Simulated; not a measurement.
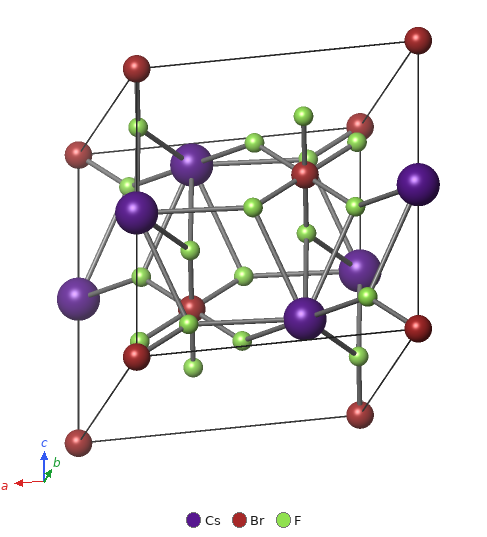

A ball-and-stick rendering, viewed from a general direction. The edges of the conventional unit cell are marked. Cell: a = 7.594 Å, b = 7.594 Å, c = 7.704 Å, α = 90.00°, β = 90.00°, γ = 120.00°.

The solid is CsBrF6. Its lattice is rhombohedral (trigonal R), its space group R-3 (No. 148). One cell contains 3 Cs, 3 Br, 18 F, 24 atoms in all. The coordination, counted out to bonding distance, is Cs 12, Br 6 and F 3.

Origin of the cell: a structure as deposited in the Crystallography Open Database. The picture shows the end point of a geometry optimisation with DFT LDA, scalar-relativistic, plane waves, PAW.

Run time: the LDA cell relaxation behind this (8 atoms in its input) took 2.1 min (wall time) on 2 threads of Arm Neoverse V2, with a peak memory of 0.52 GiB. The host was shared with other jobs. The program was a development build.
